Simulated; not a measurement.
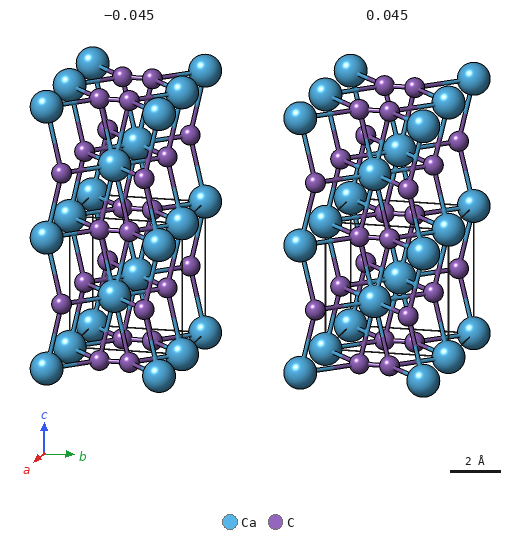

Crystalline CaC2 (set up in Immm), under biaxial strain in the a–b plane (c and atoms relaxed), with energies (extrapolated to zero smearing) counted from the relaxed crystal, which is the row at zero. The picture shows the first and the last member. The picture is a ball-and-stick view of the cell of the calculation, repeated 2 × 1 × 2 with one cell outlined, seen slightly off an axis.

Computed with an electronic-structure code: DFT r2SCAN, scalar-relativistic, plane waves, PAW. Settings: plane-wave cutoff 500 eV; k-point mesh 6 × 6 × 4; occupations gaussian; smearing width 0.02 eV; no spin polarisation; force threshold 0.008 eV/Å.

```
strain  energy (meV/atom)  a (Å)  b (Å)  c (Å)  band gap (eV)
−0.045              43.14  3.608  4.652  5.409           2.61
 −0.03              18.06  3.665  4.725  5.382           2.66
−0.015               4.26  3.722  4.798  5.356           2.71
   0.0               0.00  3.778  4.871  5.330           2.75
 0.015               3.76  3.835  4.944  5.305           2.78
  0.03                  ?      ?      ?      ?              ?
 0.045              30.14  3.948  5.090  5.256           2.83
```

Fill in the missing row.

Answer. A parabola through three neighbouring rows (0.0, 0.015, 0.045) gives, with Lagrange weights, (−0.3333)(0.00) + (1.0000)(3.76) + (0.3333)(30.14) = 13.81 meV/atom. The calculation gives 14.20 meV/atom (a = 3.892 Å, b = 5.017 Å, c = 5.280 Å). The estimate is 0.39 meV/atom too low. For the gap a parabola through the rows 0.0, 0.015, 0.045 gives 2.81 eV, and the calculation 2.81 eV (semilocal gaps, lower than measured ones as a rule). From the first member to the last: C–Ca 2.483 → 2.752 Å, C–Ca 2.775 → 2.702 Å, C–C 1.240 → 1.254 Å.

The whole series:

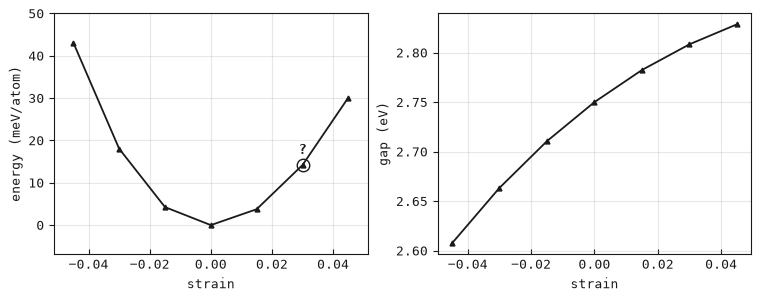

Wall-clock times with 6 atoms in the input, where recorded: r2SCAN single point, 13 s; r2SCAN cell relaxation (6 runs), 56 to 73 s each. They ran on one thread (processor not recorded). Each time covers all that its run computed. The program was a development build.
